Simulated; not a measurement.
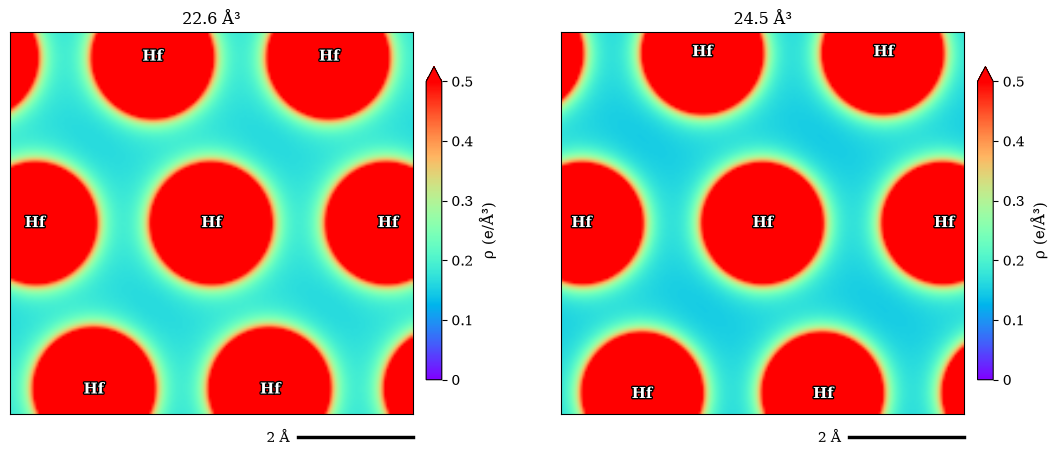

Hf. The valence charge density (pseudo) of cells scaled evenly to different volumes (given per atom above each panel), on the (100) plane of each (indices in the axes of the cell below), at one length scale and on one colour scale.

The calculation used DFT, PBE, PAW with the program's default frozen-core files, scalar-relativistic.

In a PAW calculation such maps are meaningful between the atoms, not at the nuclei.

The largest cell:

```
Hf
1.0
    -1.82875    1.82875    1.82875
     1.82875   -1.82875    1.82875
     1.82875    1.82875   -1.82875
Hf
1
Direct
  0.00000 0.00000 0.00000
```

| volume (Å³/atom) | Hf–Hf contact in the plane (Å) | ρ at its midpoint (e/Å³) | pressure (GPa) | 
| --- | --- | --- | --- |
| 22.58 | 3.084 | 0.193 | −1.3 | 
| 23.52 | 3.126 | ? | ? | 
| 24.46 | 3.167 | 0.175 | −8.0 | 

Question: Estimate the missing row, and compare with the calculation.

Answer: Over the known rows ln ρ falls by 1.18 per Å of Hf–Hf distance (the line through the two), which gives 0.184 e/Å³ at 3.126 Å; the calculation gives 0.183 e/Å³. For the pressure, a straight line in volume between the neighbouring rows gives −4.7 GPa; the calculation gives −4.9.

Timing: 3 timed runs behind this needed 2.5 to 6.2 s of wall time each, on one thread of Intel Xeon 6975P-C (Granite Rapids). Launch command: `dft run input.yaml --threads 1 --pin off --max-ram 3072MiB --backend cpu --events-out ev --progress --plain --runs-dir out`. The hosts were shared with other jobs. The program was a development build.
